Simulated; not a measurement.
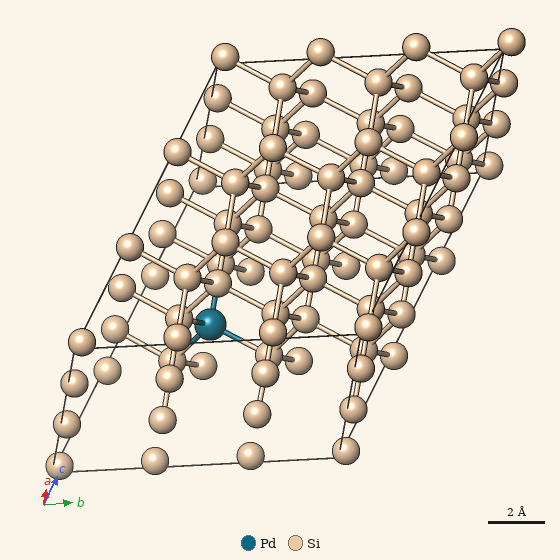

The crystal in a ball-and-stick representation, seen from a general direction. The supercell is outlined; an atom on or near a face, edge or corner is repeated at each equivalent position. The host is Si, in a cell of 54 sites, and the cell carries a charge of +2.

### What imperfection does the supercell contain?

Palladium on a silicon site (a substitutional impurity). It is bonded to four Si in a tetrahedral arrangement at about 2.4 Å.

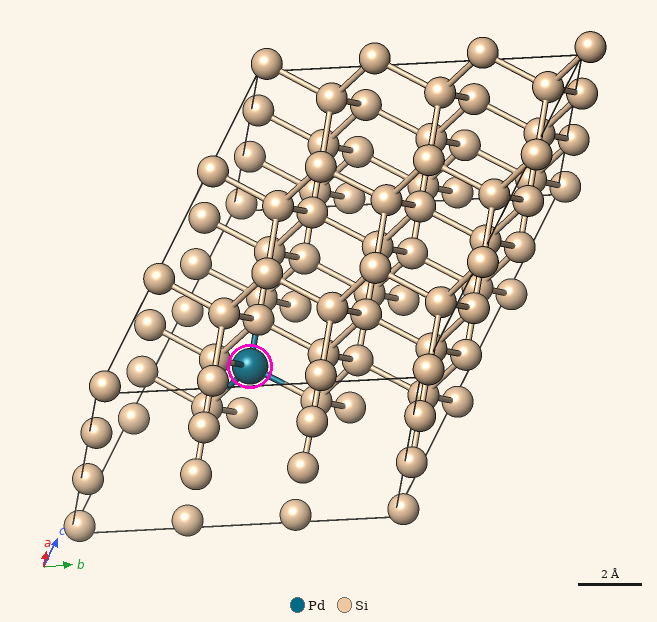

The same cell with a ring at the defect's site.

The atoms were relaxed in the host's cell with DFT PBE, scalar-relativistic, plane waves, PAW.

The PBE relaxation behind this (54 atoms in its input) took 1.7 min of wall time on 8 threads of Intel Xeon Platinum 8375C (Ice Lake), with a peak memory of 7.6 GiB. The machine was shared, so the time is rough. The program was a development build.
